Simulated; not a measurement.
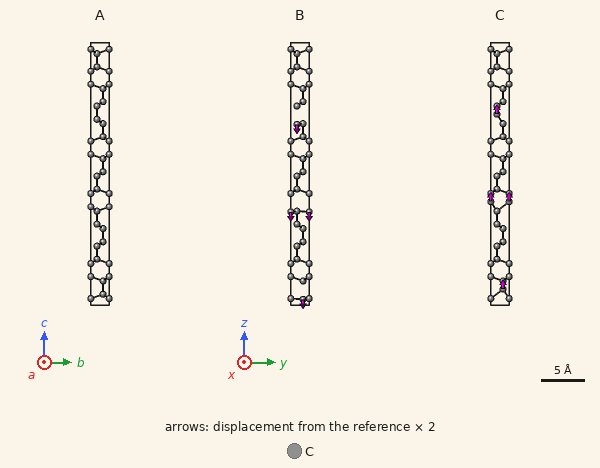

A scan of crystalline C (R-3m): a C atom (one in each cell of 10 atoms) is moved along Cartesian [0 0 1], all else fixed. Style: ball-and-stick. Shown: the conventional cell (3 times the calculation's cell), along the a axis. Purple arrows: displacements from the reference. Lengths and directions refer to the drawn axes.

Theory: DFT r2SCAN, scalar-relativistic, plane waves, PAW. (plane-wave cutoff 500 eV; k-point mesh 12 × 12 × 12; occupations gaussian; smearing width 0.05 eV; no spin polarisation). Energies (free energies at the smearing named) are counted from the relaxed crystal.

> Rank the frames from lowest to highest energy.

Lowest first: A (the displacement 0.00 Å, 0.00 eV/cell), B (the displacement −0.60 Å, 5.42 eV/cell), C (the displacement 0.60 Å, 16.56 eV/cell). Over the whole scan: of the computed points the lowest is at the displacement 0.00 Å, 0.00 eV/cell. At the ends of the scan the energy is 5.42 eV/cell (−0.60 Å) and 16.56 eV/cell (0.60 Å). A fit over the points gives a curvature at zero of about 49 eV/Å². The well is lopsided: at ±0.60 Å the energy is 3.1 times higher on the positive side. At the highest point the shortest interatomic distance is 0.96 Å, against 1.54 Å in the reference. The distortion takes the space group from R-3m to R3m. The band gap on the mesh, 4.74 eV in the reference, closes at −0.60 Å, 0.60 Å.

Run times: 10 of the runs behind this (r2SCAN single point; inputs of 10 atoms) took 8.5 to 27 s of wall time each (median 16 s), on 2 threads of Intel Xeon 6975P-C (Granite Rapids). Launch command: `dft run input.yaml --threads 2 --pin off --max-ram 5120MiB --backend cpu --events-out ev --progress --plain --runs-dir out`. The hosts were shared, and the program was a development build.
